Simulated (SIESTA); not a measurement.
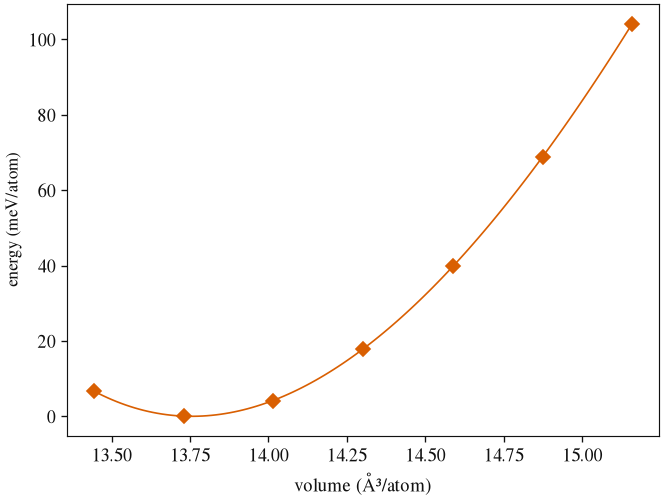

The figure shows the energy against volume for Rh, space group P6_3/mmc (No. 194).

Structure:
```
Rh
1.0
     2.73098    0.00000    0.00000
    -1.36549    2.36510    0.00000
     0.00000    0.00000    4.42849
Rh
2
Direct
  0.33333 0.66667 0.25000
  0.66667 0.33333 0.75000
```

Method: DFT in numerical atomic orbitals with pseudopotentials, no spin polarisation; energies at scaled volumes of the given cell, shape and fractions fixed, counted from the fit's minimum, third-order Birch-Murnaghan fit (SIESTA 5.4.2). Level: PBEsol.

k mesh 11×11×6; occupations Fermi–Dirac; smearing width 0.05 eV; potentials PseudoDojo 0.4 standard, converted to PSML, two zetas on semicore shells; program settings basis DZP, mesh cutoff 800 Ry.

From this curve and the settings, what does the calculation give for the pressure at the same points?

The pressure falls from 6.85 GPa at volume 13.44 Å³/atom to −21.58 GPa at 15.16 Å³/atom, and changes sign near 13.76 Å³/atom.

```json
{"volume (Å³/atom)": "13.44", "pressure (GPa)": "6.85"}
{"volume (Å³/atom)": "13.73", "pressure (GPa)": "0.62"}
{"volume (Å³/atom)": "14.02", "pressure (GPa)": "-5.06"}
{"volume (Å³/atom)": "14.30", "pressure (GPa)": "-10.18"}
{"volume (Å³/atom)": "14.59", "pressure (GPa)": "-14.33"}
{"volume (Å³/atom)": "14.87", "pressure (GPa)": "-18.01"}
{"volume (Å³/atom)": "15.16", "pressure (GPa)": "-21.58"}
```

Limits of the calculation: mulliken charges mean little with such far-reaching orbitals; the atomic fractions, and in a volume scan the shape, are frozen while scaling, which makes layered, chain and framework solids too stiff.

Cost: the PBEsol equation of state behind this (2 atoms in its input) took 13 min of wall time on one thread of Intel Xeon Platinum 8488C (Sapphire Rapids). The host was shared with other jobs, which can slow a run.
